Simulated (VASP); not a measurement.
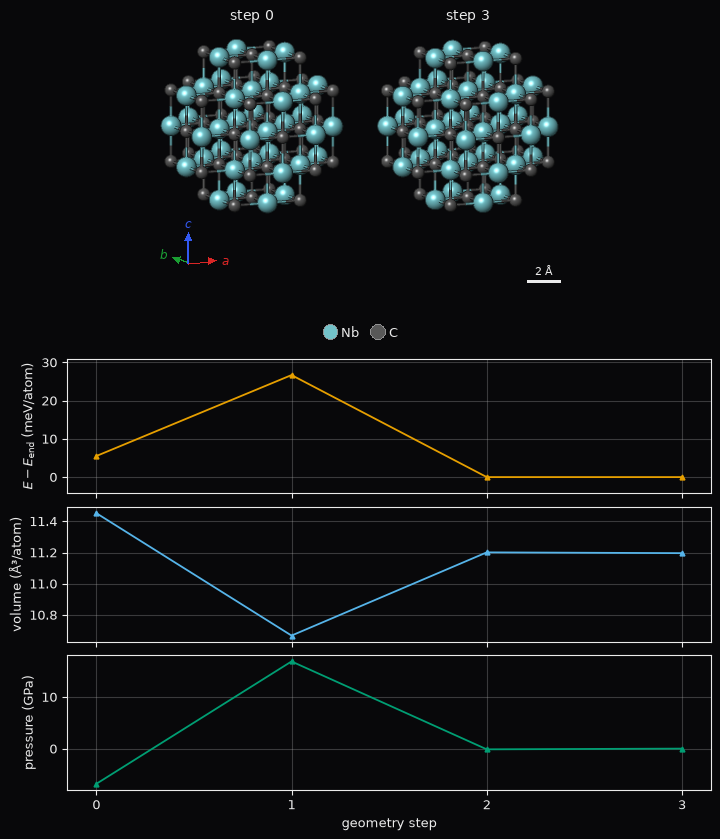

First and last geometry of a relaxation of a crystal of NbC (set up in Fm-3m), with the history of the run. A ball-and-stick model of the conventional cell (4 times the calculation's cell), seen slightly off an axis. Lengths and directions refer to the drawn axes.

The run lets cell and atoms move.

Method: VASP, Kohn-Sham DFT of a periodic cell, r2SCAN with rVV10, VASP PAW PBE potentials, recommended.

Input file:
```
PREC = Accurate ; ENCUT = 600
EDIFF = 1E-7 ; ISMEAR = 0
SIGMA = 0.1 ; LREAL = F
LASPH = T ; NELM = 60
ALGO = Normal ; ISIF = 3
LWAVE = F ; LCHARG = F
METAGGA = R2SCAN ; LMIXTAU = T
LUSE_VDW = T ; IVDW_NL = 2
BPARAM = 11.95 ; CPARAM = 0.0093
IBRION = 2 ; NSW = 90
EDIFFG = -0.005
```

Command:
```bash
cat potpaw_PBE.64/Nb_sv/POTCAR potpaw_PBE.64/C/POTCAR > POTCAR
mpirun -np 1 vasp_std > vasp.out
```

What do the curves and the structures tell?

Answer. It converged. Over 3 geometry steps the energy falls by 5.5 meV per atom. All forces vanish by symmetry, so only the cell relaxes. Pressure: −6.78 GPa at the start and 0.03 GPa at the end. The atoms keep their places relative to the cell (all moves are under 0.005 Å). Cell: a = b = c 4.508 → 4.474 Å (−0.8 %). Volume −2.2 %. Some distances before and after: Nb–Nb 3.188 → 3.164 Å, C–Nb 2.254 → 2.237 Å. The space group stays Fm-3m (No. 225). At step 1 the optimiser overshot: the energy rose above the start, and later steps came back.

Cost: the VASP run behind this (2 atoms in its input) took 8.9 min (wall time) on one MPI rank of Intel Xeon 6975P-C (Granite Rapids). The host was shared with other jobs, which can slow a run.
